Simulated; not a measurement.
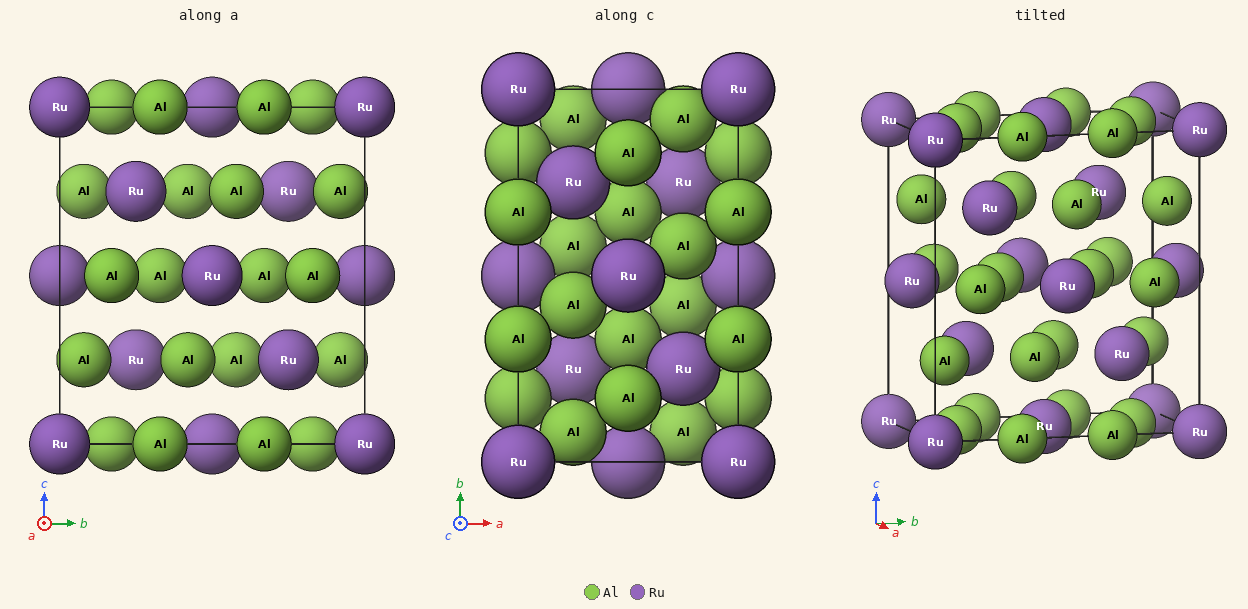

Shown here is a spheres-only view of the crystal, taken along the a axis, along the c axis and slightly off an axis. The frame is the conventional unit cell; atoms at its boundary are shown with their periodic copies.

Unit-cell dimensions: a = 4.659 Å, b = 7.887 Å, c = 8.707 Å, α = 90.00°, β = 90.00°, γ = 90.00°.

Question: What is the chemical formula?

Answer: Al$_{2}$Ru. The cell holds 16 Al, 8 Ru, counting shared atoms by their share.

Question: What kind of lattice is this?

Answer: Face-centred orthorhombic.

Source of the structure: a structure listed in the Materials Project. It was relaxed at fixed volume with DFT r2SCAN, scalar-relativistic, plane waves, PAW.

At this level of theory the cell isn't at rest (compressed, at 6 GPa), so its distances can differ from those at equilibrium, the more so the softer the solid.

Time and hardware: the r2SCAN fixed-volume relaxation behind this (6 atoms in its input) needed 91 s of wall time on one thread of Intel Xeon 6975P-C (Granite Rapids), with a peak memory of 0.95 GiB. The host was shared with other jobs. The program was a development build.
